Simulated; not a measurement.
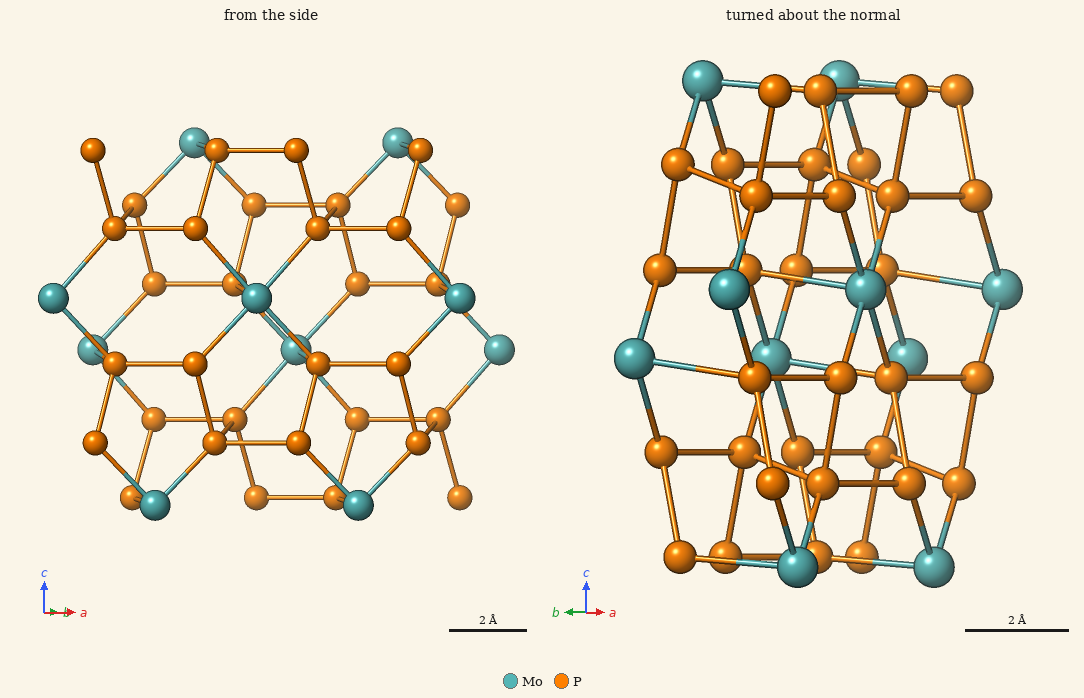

A ball-and-stick picture of a periodic slab, seen from the side and turned about the normal. The surface normal points up in side views; the vacuum is left out. 2×1 cells are drawn in the plane, with atoms at the edges repeated.

The cell holds 4 Mo, 16 P. The slab was cut from bulk MoP4 (C2/c).

### What do the upper and lower surfaces expose?

The top face ends in Mo and P, the bottom face in Mo and P. The two faces are alike.

### How far apart are the outermost atoms along the normal?

About 10 Å from the lowest to the highest atom.

### What is the orientation of the surface?

(0 1 0).

Results below were computed with DFT PBE, scalar-relativistic, plane waves, PAW; the settings were an energy cutoff of 420 eV, 7×7×1 k-mesh, Gaussian smearing of 0.1 eV, no spin polarisation.

### Estimate the work function for the two faces.

3.90 eV on both faces.

The structure comes from a structure based on an entry of the Crystallography Open Database, from which, or from its relaxed cell, a slab was cut. The atoms were relaxed in a fixed cell with DFT PBE, scalar-relativistic, plane waves, PAW.

The PBE relaxation behind this (20 atoms in its input) took 10 min on 2 threads of Arm Neoverse V2, with a peak memory of 1.7 GiB. Command: `dft run input.yaml --threads 2 --pin off --max-ram 5120MiB --backend cpu --events-out ev --progress --plain --runs-dir out`. The host was shared, and the program was a development build.
